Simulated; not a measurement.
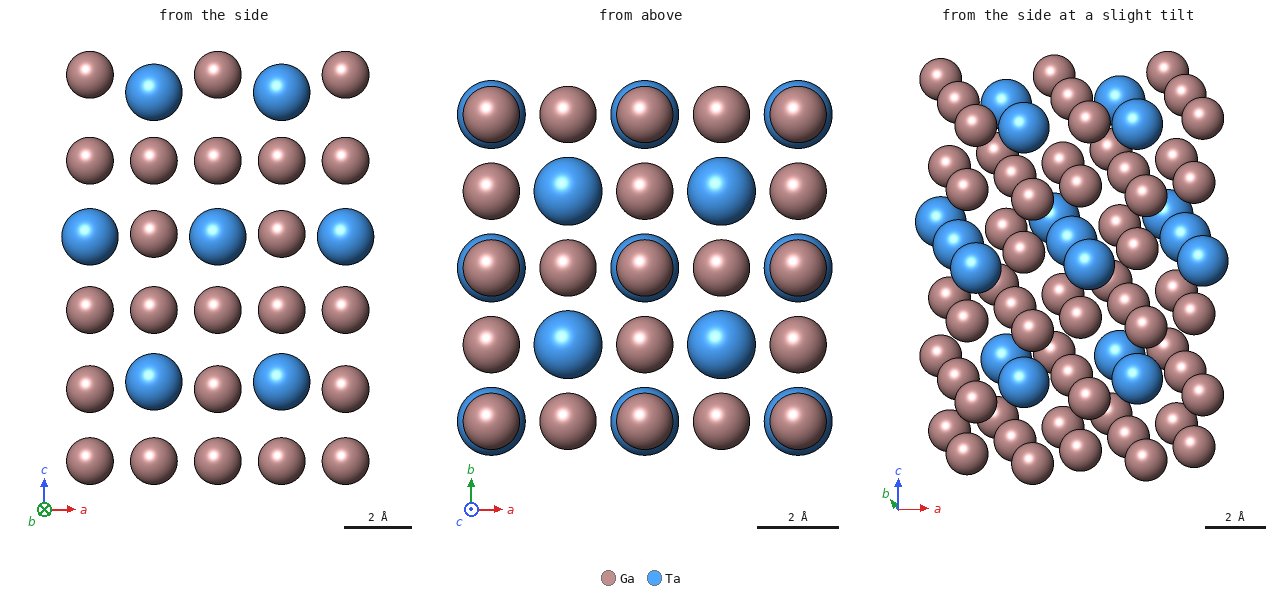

A spheres-only picture of a periodic slab, seen from the side, from above and from the side at a slight tilt. The surface normal points up in side views; the vacuum is left out. 2×2 cells are drawn in the plane, with atoms at the edges repeated.

The cell holds 3 Ta, 9 Ga. The slab was cut from bulk TaGa3 (I4/mmm).

Question: What is the slab's thickness, atom centre to atom centre?

Answer: About 12 Å from the lowest to the highest atom.

Question: What is the orientation of the surface?

Answer: (0 0 1).

Run with DFT PBE, scalar-relativistic, plane waves, PAW and these settings: plane-wave cutoff 420 eV, a 9×9×1 sampling of the Brillouin zone, Gaussian smearing of 0.1 eV, no spin polarisation.

Question: State the work functions.

Answer: 4.31 eV at the top and 4.48 eV at the bottom.

Starting structure: a structure based on an entry of the Crystallography Open Database, from which, or from its relaxed cell, a slab was cut. The atoms were relaxed in a fixed cell with the program, DFT PBE, scalar-relativistic, plane waves, PAW.

Cost: the PBE relaxation behind this (12 atoms in its input) took 39 s of wall time on 4 threads of AMD EPYC 9R45 (Zen 5), with a peak memory of 1.3 GiB. The command was `dft run input.yaml --threads 4 --pin off --max-ram 10240MiB --backend cpu --events-out ev --progress --plain --runs-dir out`. The host was shared, and the program was a development build.
